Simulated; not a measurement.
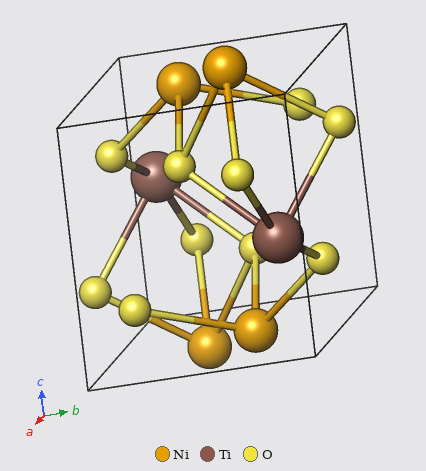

Ball-and-stick representation of a periodic structure, projected slightly off an axis. The lines enclose the cell (the run's own, in a reduced setting); boundary atoms appear with their images.

```xyz
10
Lattice="-2.5551 4.4256 0.0000 -5.1102 0.0000 0.0000 -2.5551 1.4752 4.6688" Properties=species:S:1:pos:R:3 pbc="T T T"
Ni   -5.1102    2.9504    0.2418
Ni   -5.1102    2.9504    4.4270
Ti   -7.6653    4.4256    2.0239
Ti   -2.5551    1.4752    2.6449
O    -6.1006    4.5043    3.4386
O    -5.9608    1.3157    3.4386
O    -3.2693    3.0311    3.4386
O    -4.1198    1.3964    1.2302
O    -4.2596    4.5850    1.2302
O    -6.9512    2.8697    1.2302
```

Method used: DFT, PAW plane waves, PBE. It ran with plane-wave cutoff 420 eV, k-points about 0.37 Å⁻¹ apart, Fermi-Dirac smearing of 0.1 eV, collinear spins.

How large are the site moments, and how do they order?

Answer. In the lowest state found: antiferromagnetic (within this cell). Site moments: 1 Ni +1.5 μB and 1 Ni −1.5 μB. The net spin moment of the whole cell is 0.0 μB.

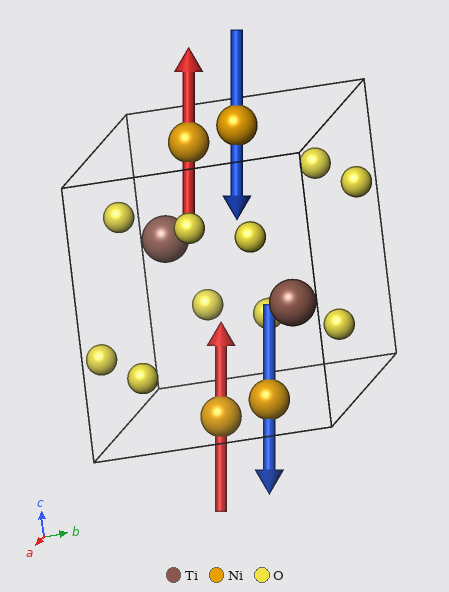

Arrows are the site magnetic moments above 0.25 μB (those induced on non-metal atoms are left out); longer means larger, and red and blue are up and down (without spin-orbit coupling the axis itself is arbitrary).

About the cell: it is a structure as deposited in the Crystallography Open Database, scaled to 104.7 % of the listed volume, and it is unrelaxed. The program was used for an electronic-structure calculation on it.

At this level of theory the cell isn't at rest (stretched, at -4 GPa), so its distances can differ from those at equilibrium, the more so the softer the solid, and its magnetic state may change on relaxation.

The run behind this (10 atoms in its input) took 74 s of wall time on 2 threads of Arm Neoverse V2. Launch command: `dft run input.yaml --threads 2 --pin off --max-ram 5120MiB --backend cpu --events-out ev --progress --plain --runs-dir out`. The host was shared, so the time is rough. The program was a development build.
